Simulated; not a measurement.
Structure data:

```cif
data_structure
_symmetry_space_group_name_H-M 'P 1'
_symmetry_Int_Tables_number 1
_cell_length_a 5.6169
_cell_length_b 5.6169
_cell_length_c 5.6169
_cell_angle_alpha 90.000
_cell_angle_beta 90.000
_cell_angle_gamma 90.000
_cell_volume 177.21
loop_
_atom_site_label
_atom_site_type_symbol
_atom_site_fract_x
_atom_site_fract_y
_atom_site_fract_z
_atom_site_occupancy
Ge1 Ge 0.00000 0.00000 0.00000 1
Se1 Se 0.50000 0.00000 0.00000 1
Ge2 Ge 0.00000 0.50000 0.50000 1
Se2 Se 0.50000 0.50000 0.50000 1
Ge3 Ge 0.50000 0.00000 0.50000 1
Se3 Se 0.00000 0.00000 0.50000 1
Ge4 Ge 0.50000 0.50000 0.00000 1
Se4 Se 0.00000 0.50000 0.00000 1
```

What does this file describe?

Its composition is GeSe. It is face-centred cubic, space group Fm-3m (No. 225). This arrangement goes by the name rock salt (NaCl type). It has 8 atoms to the cell (4 Ge, 4 Se). The coordination shell of Ge holds six Se in an octahedral arrangement at 2.81 Å. About every Se there are six Ge in an octahedral arrangement at 2.81 Å. The bonds build a three-dimensional framework.

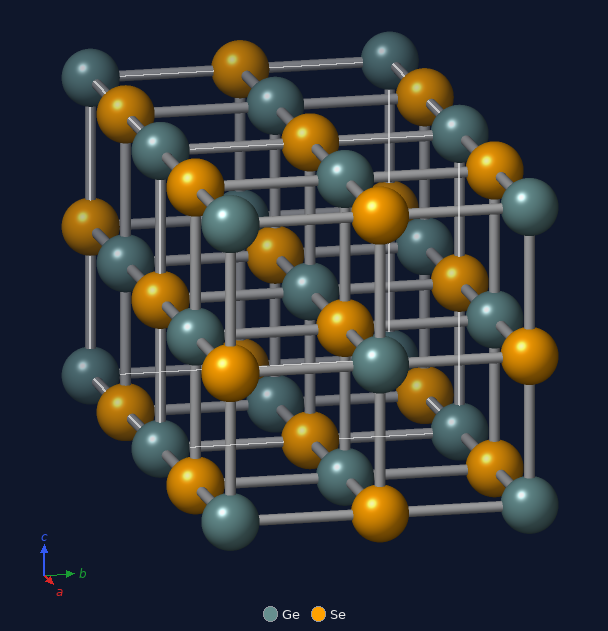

Ball-and-stick drawing of the structure, looking slightly off an axis. The picture spans 2×1×1 cells, one conventional unit cell being drawn with solid lines.

Provenance: a structure listed in the Materials Project. Earlier steps of the study may have refined or changed the cell and positions. It was set up as input for a calculation with the program.

Cost: the revPBE dynamics run behind this (2 atoms in its input) lasted 0.21 s of wall time on one thread of Arm Neoverse N1. Command: `dft run input.yaml --threads 1 --pin off --max-ram 1331MiB --backend cpu --events-out ev --progress --plain --runs-dir out`. The host was shared with other jobs. The program was a development build.
